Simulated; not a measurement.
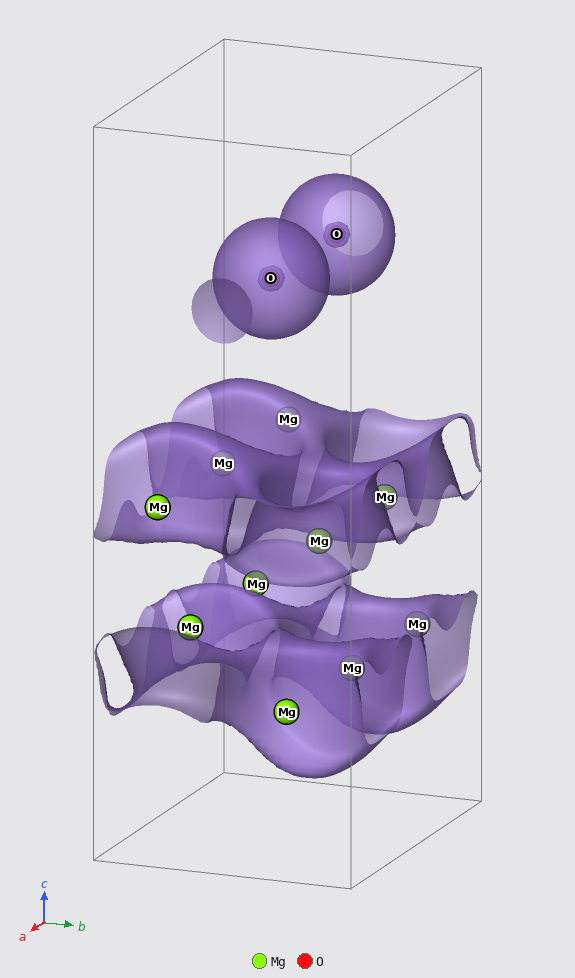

*Mg4O (slab). Isosurface of the electron localisation function at 0.6 (purple), seen slightly off an axis. Only the valence region is drawn (cores and ρ < 0.01 e/Å³ removed).*

Not relaxed (largest force 0.5 eV/Å).

The calculation used DFT LDA, scalar-relativistic, plane waves, PAW.

Core electrons are frozen (PAW), and the valence fields are smoothed inside the atomic spheres.

Q: Where are the electrons localised?

A: At this value the surface marks out one region wrapped around O (its valence shell) and sheets that run through the cell in two directions, counted in one cell of 5 atoms. Counts are for one cell; the picture repeats the cell along the surface.

Values along some short contacts:
Mg–Mg (3.07 Å): the ELF peaks at about 0.70 between the atoms. O–O (3.15 Å): the ELF is about 0.05 at the midpoint: no localised pair shows between them.

Cost: the LDA single point behind this (5 atoms in its input) needed 31 s on one thread of Arm Neoverse V2, with a peak memory of 0.52 GiB. The host was shared, so the time is rough. The program was a development build.
